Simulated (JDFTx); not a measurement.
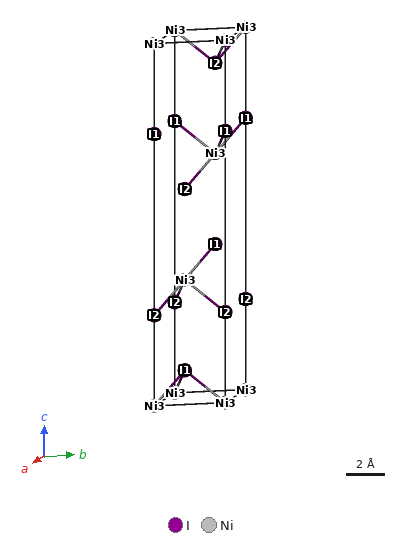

**Figure 1.** The input geometry (ball-and-stick view of the cell 3 times as large as that of the calculation, set on its symmetry axes, seen slightly off an axis; atoms are numbered from 1 in the order of the input). An atom can appear more than once, as a periodic image. Near neighbours in the periodic cell (some may lie outside the picture): I has 3 Ni at 2.78 Å; Ni has 6 I at 2.78 Å.

Geometry relaxation, with input and output: NiI₂ (part 1 of 4)

- system: NiI₂ (R-3m, 3 atoms in the cell)
- method: Kohn-Sham DFT of a periodic cell, PBEsol, PseudoDojo-SR-PBEsol-0.4.1-standard, spin-polarised (JDFTx 1.7.0 (patched build))

The structure derives from an entry of the Crystallography Open Database.

## Input file
```
lattice \
    3.6774070385    -3.6774070385     0.0000000000 \
    2.1231519435     2.1231519435    -4.2463038872 \
   12.3676275770    12.3676275770    12.3676275770
coords-type Lattice
ion I      0.7500000000     0.7500000000     0.7500000000 1
ion I      0.2500000000     0.2500000000     0.2500000000 1
ion Ni     0.0000000000     0.0000000000     0.0000000000 1

ion-species pseudo/I.upf
ion-species pseudo/Ni.upf
elec-cutoff 49 392
elec-ex-corr gga-PBEsol
kpoint-folding 3 3 3
elec-smearing Fermi 0.0018374661
elec-n-bands 23
spintype z-spin
initial-magnetic-moments Ni 1
elec-initial-magnetization 1 no
electronic-SCF nIterations 100 energyDiffThreshold 1e-09
electronic-minimize nIterations 30 energyDiffThreshold 1e-7
forces-output-coords Cartesian
lattice-minimize nIterations 40 energyDiffThreshold 1e-6

dump-name run.$VAR
dump End Ecomponents EigStats BandEigs Kpoints Forces Stress
```

Machine: 2 threads of Intel Xeon (Granite Rapids), 32 GiB of memory available, shared host.

Launch command:
```bash
jdftx -c 2 -i NiI2.in -o NiI2.out
```

## What the program printed
```
*************** JDFTx 1.7.0 (patched build) ***************

Input parsed successfully to the following command list (including defaults):
[... the input with its defaults ...]

---------- Setting up symmetries ----------

Non-trivial transmission matrix:
[   1   0   0  ]
[  -1   1   0  ]
[   0  -1   1  ]
with reduced lattice vectors:
[      7.354814     -3.677407      0.000000  ]
[      0.000000      6.369456     -4.246304  ]
[      0.000000      0.000000     12.367628  ]

Found 12 point-group symmetries of the bravais lattice
Found 12 space-group symmetries with basis
Applied RMS atom displacement 0 bohrs to make symmetries exact.

---------- Initializing the Grid ----------
R =
[      3.67741     -3.67741            0  ]
[      2.12315      2.12315      -4.2463  ]
[      12.3676      12.3676      12.3676  ]
unit cell volume = 579.376
G =
[   0.854296   0.493228   0.169345  ]
[  -0.854296   0.493228   0.169345  ]
[ 9.91015e-18  -0.986456   0.169345  ]
Minimum fftbox size, Smin = [  120  120  120  ]
Chosen fftbox size, S = [  120  120  120  ]

---------- Initializing tighter grid for wavefunction operations ----------
R =
[      3.67741     -3.67741            0  ]
[      2.12315      2.12315      -4.2463  ]
[      12.3676      12.3676      12.3676  ]
unit cell volume = 579.376
G =
[   0.854296   0.493228   0.169345  ]
[  -0.854296   0.493228   0.169345  ]
[ 9.91015e-18  -0.986456   0.169345  ]
Minimum fftbox size, Smin = [  84  84  84  ]
Chosen fftbox size, S = [  84  84  84  ]

---------- Exchange Correlation functional ----------
Initalized PBEsol GGA exchange.
Initalized PBEsol GGA correlation.

---------- Setting up pseudopotentials ----------
Width of ionic core gaussian charges (only for fluid interactions / plotting) set to 0

Reading pseudopotential file 'pseudo/I.upf':
  'I' pseudopotential, 'PBESOL' functional
  Generated using ONCVPSP code by D. R. Hamann
  7 valence electrons, 2 orbitals, 6 projectors, 1001 radial grid points, with lMax = 2
    5S    l: 0   occupation:  2.0   eigenvalue: -0.641221
    5P    l: 1   occupation:  5.0   eigenvalue: -0.260836
  Core radius for overlap checks: 2.24 bohrs.

Reading pseudopotential file 'pseudo/Ni.upf':
  'Ni' pseudopotential, 'PBESOL' functional
  Generated using ONCVPSP code by D. R. Hamann
  18 valence electrons, 4 orbitals, 6 projectors, 1001 radial grid points, with lMax = 2
    3S    l: 0   occupation:  2.0   eigenvalue: -4.070998
    3P    l: 1   occupation:  6.0   eigenvalue: -2.618562
    3D    l: 2   occupation:  8.0   eigenvalue: -0.327098
    4S    l: 0   occupation:  2.0   eigenvalue: -0.208097
  Core radius for overlap checks: 1.60 bohrs.

Initialized 2 species with 3 total atoms.

Folded 1 k-points by 3x3x3 to 27 k-points.

---------- Setting up k-points, bands, fillings ----------
Reduced to 6 k-points under symmetry.
Computing the number of bands and number of electrons
Calculating initial fillings.
nElectrons:  32.000000   nBands: 23   nStates: 12

----- Setting up reduced wavefunction bases (one per k-point) -----
average nbasis = 9487.444 , ideal nbasis = 9491.799

---------- Setting up ewald sum ----------
Optimum gaussian width for ewald sums = 3.009745 bohr.
Real space sum over 2197 unit cells with max indices [  6  6  6  ]
Reciprocal space sum over 4913 terms with max indices [  8  8  8  ]

---------- Allocating electronic variables ----------
Initializing wave functions:  linear combination of atomic orbitals
Note: number of bands (23) exceeds available atomic orbitals (18)
I pseudo-atom occupations:   s ( 2 )  p ( 5 )
Ni (M=1) pseudo-atom majority spin occupations:   s ( 1 0.5 )  p ( 3 )  d ( 5 )
Ni (M=1) pseudo-atom minority spin occupations:   s ( 1 0 )  p ( 3 )  d ( 4.5 )
	FillingsUpdate:  mu: +0.932381704  nElectrons: 32.000000  magneticMoment: [ Abs: 0.43514  Tot: -0.40843 ]
LCAOMinimize: Iter:   0  F: -182.0158376355516623  |grad|_K:  2.876e-02  alpha:  1.000e+00
	FillingsUpdate:  mu: +0.916640364  nElectrons: 32.000000  magneticMoment: [ Abs: 0.37759  Tot: -0.34630 ]
LCAOMinimize: Iter:   1  F: -182.5661582624541381  |grad|_K:  3.156e-02  alpha:  9.139e-02  linmin: -2.799e-02  cgtest:  8.011e-01
LCAOMinimize: 	Wrong curvature in test step, increasing alphaT to 2.741788e-01.
[... 48 lines of inner loops ...]
LCAOMinimize: 	Predicted alpha/alphaT>3.000000, increasing alphaT to 6.714061e-01.
	FillingsUpdate:  mu: +0.270125132  nElectrons: 32.000000  magneticMoment: [ Abs: 1.99546  Tot: +1.99118 ]
LCAOMinimize: Iter:  19  F: -187.2749762096531185  |grad|_K:  1.240e-06  alpha:  6.916e-01  linmin: -3.673e-03  cgtest:  8.951e-02
LCAOMinimize: Converged (|Delta F|<1.000000e-06 for 2 iters).

--------- Lattice Minimization ---------

-------- Electronic minimization -----------
Will mix electronic density at each iteration.
	FillingsUpdate:  mu: +0.270125132  nElectrons: 32.000000  magneticMoment: [ Abs: 1.99546  Tot: +1.99118 ]
	FillingsUpdate:  mu: +0.266066654  nElectrons: 32.000000  magneticMoment: [ Abs: 1.99546  Tot: +1.99118 ]
SCF: Cycle:  0   F: -187.303113067460941   dF: -2.814e-02   |Residual|: 2.772e-01   |deigs|: 1.118e-01
	FillingsUpdate:  mu: +0.229458266  nElectrons: 32.000000  magneticMoment: [ Abs: 2.01485  Tot: +1.97645 ]
SCF: Cycle:  1   F: -187.178186990909012   dF: +1.249e-01   |Residual|: 3.793e-01   |deigs|: 5.035e-02
	FillingsUpdate:  mu: +0.244487320  nElectrons: 32.000000  magneticMoment: [ Abs: 1.84795  Tot: +1.84580 ]
SCF: Cycle:  2   F: -187.378428285724283   dF: -2.002e-01   |Residual|: 6.473e-02   |deigs|: 3.026e-02
	FillingsUpdate:  mu: +0.250217939  nElectrons: 32.000000  magneticMoment: [ Abs: 1.74331  Tot: +1.74145 ]
SCF: Cycle:  3   F: -187.381117353998775   dF: -2.689e-03   |Residual|: 1.270e-01   |deigs|: 6.686e-03
	FillingsUpdate:  mu: +0.245104620  nElectrons: 32.000000  magneticMoment: [ Abs: 1.81276  Tot: +1.76396 ]
SCF: Cycle:  4   F: -187.389315274804773   dF: -8.198e-03   |Residual|: 5.556e-02   |deigs|: 7.171e-03
	FillingsUpdate:  mu: +0.243118579  nElectrons: 32.000000  magneticMoment: [ Abs: 1.89766  Tot: +1.81250 ]
SCF: Cycle:  5   F: -187.390774069925982   dF: -1.459e-03   |Residual|: 1.501e-02   |deigs|: 3.145e-03
	FillingsUpdate:  mu: +0.243287009  nElectrons: 32.000000  magneticMoment: [ Abs: 1.94969  Tot: +1.86449 ]
SCF: Cycle:  6   F: -187.390828380106342   dF: -5.431e-05   |Residual|: 6.328e-03   |deigs|: 3.855e-04
	FillingsUpdate:  mu: +0.243194681  nElectrons: 32.000000  magneticMoment: [ Abs: 1.97260  Tot: +1.89260 ]
SCF: Cycle:  7   F: -187.390853787153787   dF: -2.541e-05   |Residual|: 2.086e-03   |deigs|: 3.205e-04
	FillingsUpdate:  mu: +0.243251858  nElectrons: 32.000000  magneticMoment: [ Abs: 1.97177  Tot: +1.89889 ]
SCF: Cycle:  8   F: -187.390859531894648   dF: -5.745e-06   |Residual|: 8.581e-04   |deigs|: 8.814e-05
	FillingsUpdate:  mu: +0.243345341  nElectrons: 32.000000  magneticMoment: [ Abs: 1.97302  Tot: +1.90238 ]
SCF: Cycle:  9   F: -187.390861130269428   dF: -1.598e-06   |Residual|: 4.893e-04   |deigs|: 9.950e-05
	FillingsUpdate:  mu: +0.243382517  nElectrons: 32.000000  magneticMoment: [ Abs: 1.97348  Tot: +1.90366 ]
SCF: Cycle: 10   F: -187.390861564800957   dF: -4.345e-07   |Residual|: 1.817e-04   |deigs|: 3.476e-05
	FillingsUpdate:  mu: +0.243397269  nElectrons: 32.000000  magneticMoment: [ Abs: 1.97339  Tot: +1.90401 ]
SCF: Cycle: 11   F: -187.390861738258025   dF: -1.735e-07   |Residual|: 1.293e-04   |deigs|: 1.619e-05
	FillingsUpdate:  mu: +0.243409746  nElectrons: 32.000000  magneticMoment: [ Abs: 1.97345  Tot: +1.90414 ]
SCF: Cycle: 12   F: -187.390861801233427   dF: -6.298e-08   |Residual|: 1.054e-04   |deigs|: 1.622e-05
	FillingsUpdate:  mu: +0.243420715  nElectrons: 32.000000  magneticMoment: [ Abs: 1.97363  Tot: +1.90425 ]
SCF: Cycle: 13   F: -187.390861817697839   dF: -1.646e-08   |Residual|: 8.614e-05   |deigs|: 1.396e-05
	FillingsUpdate:  mu: +0.243415679  nElectrons: 32.000000  magneticMoment: [ Abs: 1.97365  Tot: +1.90424 ]
SCF: Cycle: 14   F: -187.390861837094320   dF: -1.940e-08   |Residual|: 1.964e-05   |deigs|: 9.690e-06
	FillingsUpdate:  mu: +0.243416066  nElectrons: 32.000000  magneticMoment: [ Abs: 1.97357  Tot: +1.90420 ]
SCF: Cycle: 15   F: -187.390861839580396   dF: -2.486e-09   |Residual|: 8.669e-06   |deigs|: 5.800e-06
	FillingsUpdate:  mu: +0.243416220  nElectrons: 32.000000  magneticMoment: [ Abs: 1.97358  Tot: +1.90421 ]
SCF: Cycle: 16   F: -187.390861841035189   dF: -1.455e-09   |Residual|: 9.441e-06   |deigs|: 2.650e-05
	FillingsUpdate:  mu: +0.243416812  nElectrons: 32.000000  magneticMoment: [ Abs: 1.97359  Tot: +1.90422 ]
SCF: Cycle: 17   F: -187.390861841441449   dF: -4.063e-10   |Residual|: 3.937e-06   |deigs|: 1.088e-05
	FillingsUpdate:  mu: +0.243416770  nElectrons: 32.000000  magneticMoment: [ Abs: 1.97360  Tot: +1.90423 ]
SCF: Cycle: 18   F: -187.390861841639861   dF: -1.984e-10   |Residual|: 3.348e-06   |deigs|: 2.220e-06
SCF: Converged (|Delta E|<1.000000e-09 for 2 iters).

Setting wave functions to eigenvectors of Hamiltonian
# Lattice vectors:
R =
[      3.67741     -3.67741            0  ]
[      2.12315      2.12315      -4.2463  ]
[      12.3676      12.3676      12.3676  ]
unit cell volume = 579.376

# Strain tensor in Cartesian coordinates:
[            0            0            0  ]
[            0            0            0  ]
[            0            0            0  ]

# Stress tensor in Cartesian coordinates [Eh/a0^3]:
[  5.03508e-05            0            0  ]
[            0  5.03508e-05            0  ]
[            0            0  0.000171543  ]

# Ionic positions in lattice coordinates:
ion I   0.750000000000000   0.750000000000000   0.750000000000000 1
ion I   0.250000000000000   0.250000000000000   0.250000000000000 1
ion Ni   0.000000000000000   0.000000000000000   0.000000000000000 1

# Forces in Cartesian coordinates:
force I  -0.000000000000002   0.000000000000003  -0.020056661797056 1
force I   0.000000000000000  -0.000000000000000   0.020056661797056 1
force Ni  -0.000000000000000  -0.000000000000000  -0.000000000000000 1

# Energy components:
   Eewald =      -82.4900330936366828
       EH =       92.9199640336124304
     Eloc =     -237.5105231908461008
      Enl =      -22.8805273428229690
      Exc =      -29.1211806486105473
 Exc_core =        6.1622725539754004
       KE =       85.5296469583108347
-------------------------------------
     Etot =     -187.3903807300176254
       TS =        0.0004811116222350
-------------------------------------
        F =     -187.3908618416398610

LatticeMinimize: Iter:   0  F: -187.390861841639861  |grad|_K:  3.116e-02

#--- Lowdin population analysis ---
# oxidation-state I -0.202 -0.202
# magnetic-moments I +0.374 +0.374
# oxidation-state Ni +0.630
# magnetic-moments Ni +1.170

-------- Electronic minimization -----------
Will mix electronic density at each iteration.
	FillingsUpdate:  mu: +0.243416770  nElectrons: 32.000000  magneticMoment: [ Abs: 1.96912  Tot: +1.89992 ]
	FillingsUpdate:  mu: +0.237918288  nElectrons: 32.000000  magneticMoment: [ Abs: 1.97366  Tot: +1.90424 ]
SCF: Cycle:  0   F: -187.370171749667833   dF: +1.922e-02   |Residual|: 9.693e-02   |deigs|: 2.243e-04
	FillingsUpdate:  mu: +0.254179984  nElectrons: 32.000000  magneticMoment: [ Abs: 1.82842  Tot: +1.82808 ]
SCF: Cycle:  1   F: -187.372563117153334   dF: -2.391e-03   |Residual|: 1.675e-01   |deigs|: 2.212e-02
	FillingsUpdate:  mu: +0.244855127  nElectrons: 32.000000  magneticMoment: [ Abs: 1.89187  Tot: +1.84889 ]
SCF: Cycle:  2   F: -187.390609882966942   dF: -1.805e-02   |Residual|: 3.113e-02   |deigs|: 1.298e-02
	FillingsUpdate:  mu: +0.243774683  nElectrons: 32.000000  magneticMoment: [ Abs: 1.95354  Tot: +1.86746 ]
SCF: Cycle:  3   F: -187.391668569604292   dF: -1.059e-03   |Residual|: 7.087e-03   |deigs|: 2.147e-03
	FillingsUpdate:  mu: +0.245048040  nElectrons: 32.000000  magneticMoment: [ Abs: 1.95585  Tot: +1.87772 ]
SCF: Cycle:  4   F: -187.391694968692860   dF: -2.640e-05   |Residual|: 1.279e-02   |deigs|: 1.401e-03
	FillingsUpdate:  mu: +0.244969943  nElectrons: 32.000000  magneticMoment: [ Abs: 1.97683  Tot: +1.89930 ]
SCF: Cycle:  5   F: -187.391774534938833   dF: -7.957e-05   |Residual|: 4.118e-03   |deigs|: 5.153e-04
	FillingsUpdate:  mu: +0.244653171  nElectrons: 32.000000  magneticMoment: [ Abs: 1.97598  Tot: +1.90030 ]
SCF: Cycle:  6   F: -187.391795437349685   dF: -2.090e-05   |Residual|: 1.625e-03   |deigs|: 4.042e-04
	FillingsUpdate:  mu: +0.244731566  nElectrons: 32.000000  magneticMoment: [ Abs: 1.97184  Tot: +1.90178 ]
SCF: Cycle:  7   F: -187.391799399516941   dF: -3.962e-06   |Residual|: 5.927e-04   |deigs|: 1.278e-04
	FillingsUpdate:  mu: +0.244811830  nElectrons: 32.000000  magneticMoment: [ Abs: 1.97265  Tot: +1.90266 ]
SCF: Cycle:  8   F: -187.391800255325450   dF: -8.558e-07   |Residual|: 3.620e-04   |deigs|: 8.307e-05
	FillingsUpdate:  mu: +0.244835269  nElectrons: 32.000000  magneticMoment: [ Abs: 1.97335  Tot: +1.90347 ]
SCF: Cycle:  9   F: -187.391800499842816   dF: -2.445e-07   |Residual|: 1.215e-04   |deigs|: 2.338e-05
	FillingsUpdate:  mu: +0.244829221  nElectrons: 32.000000  magneticMoment: [ Abs: 1.97316  Tot: +1.90351 ]
SCF: Cycle: 10   F: -187.391800616545794   dF: -1.167e-07   |Residual|: 8.380e-05   |deigs|: 1.029e-05
	FillingsUpdate:  mu: +0.244837228  nElectrons: 32.000000  magneticMoment: [ Abs: 1.97333  Tot: +1.90358 ]
SCF: Cycle: 11   F: -187.391800680090824   dF: -6.355e-08   |Residual|: 5.499e-05   |deigs|: 8.489e-06
	FillingsUpdate:  mu: +0.244841194  nElectrons: 32.000000  magneticMoment: [ Abs: 1.97341  Tot: +1.90365 ]
SCF: Cycle: 12   F: -187.391800699704532   dF: -1.961e-08   |Residual|: 4.450e-05   |deigs|: 4.051e-06
	FillingsUpdate:  mu: +0.244846300  nElectrons: 32.000000  magneticMoment: [ Abs: 1.97360  Tot: +1.90379 ]
SCF: Cycle: 13   F: -187.391800713494888   dF: -1.379e-08   |Residual|: 1.893e-05   |deigs|: 5.193e-06
	FillingsUpdate:  mu: +0.244845322  nElectrons: 32.000000  magneticMoment: [ Abs: 1.97360  Tot: +1.90379 ]
SCF: Cycle: 14   F: -187.391800717537166   dF: -4.042e-09   |Residual|: 1.172e-05   |deigs|: 1.023e-06
	FillingsUpdate:  mu: +0.244845376  nElectrons: 32.000000  magneticMoment: [ Abs: 1.97363  Tot: +1.90382 ]
SCF: Cycle: 15   F: -187.391800719422463   dF: -1.885e-09   |Residual|: 5.936e-06   |deigs|: 4.099e-07
	FillingsUpdate:  mu: +0.244845724  nElectrons: 32.000000  magneticMoment: [ Abs: 1.97366  Tot: +1.90384 ]
SCF: Cycle: 16   F: -187.391800720255844   dF: -8.334e-10   |Residual|: 4.000e-06   |deigs|: 3.003e-07
	FillingsUpdate:  mu: +0.244846079  nElectrons: 32.000000  magneticMoment: [ Abs: 1.97368  Tot: +1.90386 ]
SCF: Cycle: 17   F: -187.391800720581330   dF: -3.255e-10   |Residual|: 9.952e-07   |deigs|: 3.362e-07
SCF: Converged (|Delta E|<1.000000e-09 for 2 iters).

Setting wave functions to eigenvectors of Hamiltonian
LatticeMinimize: 	Wolfe criterion not satisfied: alpha: 1  (E-E0)/|gdotd0|: -0.966758  gdotd/gdotd0: 0.934126 (taking cubic step)

-------- Electronic minimization -----------
Will mix electronic density at each iteration.
	FillingsUpdate:  mu: +0.244846079  nElectrons: 32.000000  magneticMoment: [ Abs: 1.96473  Tot: +1.89523 ]
	FillingsUpdate:  mu: +0.234126430  nElectrons: 32.000000  magneticMoment: [ Abs: 1.97381  Tot: +1.90386 ]
SCF: Cycle:  0   F: -187.308736216133440   dF: +7.506e-02   |Residual|: 1.954e-01   |deigs|: 8.872e-04
	FillingsUpdate:  mu: +0.268485395  nElectrons: 32.000000  magneticMoment: [ Abs: 1.73514  Tot: +1.73474 ]
SCF: Cycle:  1   F: -187.320879930093781   dF: -1.214e-02   |Residual|: 3.182e-01   |deigs|: 4.412e-02
	FillingsUpdate:  mu: +0.247470145  nElectrons: 32.000000  magneticMoment: [ Abs: 1.78570  Tot: +1.77122 ]
SCF: Cycle:  2   F: -187.388860951728617   dF: -6.798e-02   |Residual|: 6.086e-02   |deigs|: 2.623e-02
	FillingsUpdate:  mu: +0.246167248  nElectrons: 32.000000  magneticMoment: [ Abs: 1.90397  Tot: +1.80725 ]
SCF: Cycle:  3   F: -187.392979126909609   dF: -4.118e-03   |Residual|: 1.975e-02   |deigs|: 3.223e-03
	FillingsUpdate:  mu: +0.248179714  nElectrons: 32.000000  magneticMoment: [ Abs: 1.93964  Tot: +1.84644 ]
SCF: Cycle:  4   F: -187.393029757538812   dF: -5.063e-05   |Residual|: 2.462e-02   |deigs|: 1.949e-03
	FillingsUpdate:  mu: +0.247465458  nElectrons: 32.000000  magneticMoment: [ Abs: 1.97956  Tot: +1.88822 ]
SCF: Cycle:  5   F: -187.393442457812114   dF: -4.127e-04   |Residual|: 3.623e-03   |deigs|: 1.497e-03
	FillingsUpdate:  mu: +0.247188582  nElectrons: 32.000000  magneticMoment: [ Abs: 1.97767  Tot: +1.89713 ]
SCF: Cycle:  6   F: -187.393446799578413   dF: -4.342e-06   |Residual|: 5.261e-03   |deigs|: 4.316e-04
	FillingsUpdate:  mu: +0.247594517  nElectrons: 32.000000  magneticMoment: [ Abs: 1.97117  Tot: +1.89988 ]
SCF: Cycle:  7   F: -187.393478267003672   dF: -3.147e-05   |Residual|: 1.188e-03   |deigs|: 5.275e-04
	FillingsUpdate:  mu: +0.247767230  nElectrons: 32.000000  magneticMoment: [ Abs: 1.97397  Tot: +1.90249 ]
SCF: Cycle:  8   F: -187.393479125843413   dF: -8.588e-07   |Residual|: 9.323e-04   |deigs|: 1.718e-04
	FillingsUpdate:  mu: +0.247751639  nElectrons: 32.000000  magneticMoment: [ Abs: 1.97400  Tot: +1.90305 ]
SCF: Cycle:  9   F: -187.393479901223827   dF: -7.754e-07   |Residual|: 4.403e-04   |deigs|: 4.868e-05
	FillingsUpdate:  mu: +0.247717650  nElectrons: 32.000000  magneticMoment: [ Abs: 1.97342  Tot: +1.90274 ]
SCF: Cycle: 10   F: -187.393480184516108   dF: -2.833e-07   |Residual|: 1.361e-04   |deigs|: 4.285e-05
	FillingsUpdate:  mu: +0.247725332  nElectrons: 32.000000  magneticMoment: [ Abs: 1.97319  Tot: +1.90254 ]
SCF: Cycle: 11   F: -187.393480253333450   dF: -6.882e-08   |Residual|: 5.541e-05   |deigs|: 8.735e-06
	FillingsUpdate:  mu: +0.247730324  nElectrons: 32.000000  magneticMoment: [ Abs: 1.97315  Tot: +1.90250 ]
SCF: Cycle: 12   F: -187.393480285575123   dF: -3.224e-08   |Residual|: 3.605e-05   |deigs|: 5.375e-06
	FillingsUpdate:  mu: +0.247732989  nElectrons: 32.000000  magneticMoment: [ Abs: 1.97317  Tot: +1.90249 ]
SCF: Cycle: 13   F: -187.393480297404579   dF: -1.183e-08   |Residual|: 2.141e-05   |deigs|: 2.994e-06
	FillingsUpdate:  mu: +0.247735148  nElectrons: 32.000000  magneticMoment: [ Abs: 1.97318  Tot: +1.90248 ]
SCF: Cycle: 14   F: -187.393480301990195   dF: -4.586e-09   |Residual|: 5.937e-06   |deigs|: 2.650e-06
	FillingsUpdate:  mu: +0.247735209  nElectrons: 32.000000  magneticMoment: [ Abs: 1.97319  Tot: +1.90249 ]
SCF: Cycle: 15   F: -187.393480303663949   dF: -1.674e-09   |Residual|: 3.881e-06   |deigs|: 2.546e-07
	FillingsUpdate:  mu: +0.247735296  nElectrons: 32.000000  magneticMoment: [ Abs: 1.97320  Tot: +1.90249 ]
SCF: Cycle: 16   F: -187.393480304311936   dF: -6.480e-10   |Residual|: 2.076e-06   |deigs|: 1.696e-07
	FillingsUpdate:  mu: +0.247735370  nElectrons: 32.000000  magneticMoment: [ Abs: 1.97320  Tot: +1.90250 ]
SCF: Cycle: 17   F: -187.393480304531323   dF: -2.194e-10   |Residual|: 9.674e-07   |deigs|: 1.039e-07
SCF: Converged (|Delta E|<1.000000e-09 for 2 iters).

Setting wave functions to eigenvectors of Hamiltonian
# Lattice vectors:
R =
[      3.67278     -3.67278            0  ]
[      2.12048      2.12048     -4.24096  ]
[      12.3146      12.3146      12.3146  ]
unit cell volume = 575.441
```

The PBEsol cell relaxation behind this (3 atoms in its input) took 24 min on 2 threads of Intel Xeon 6975P-C (Granite Rapids). The machine was shared with other jobs.
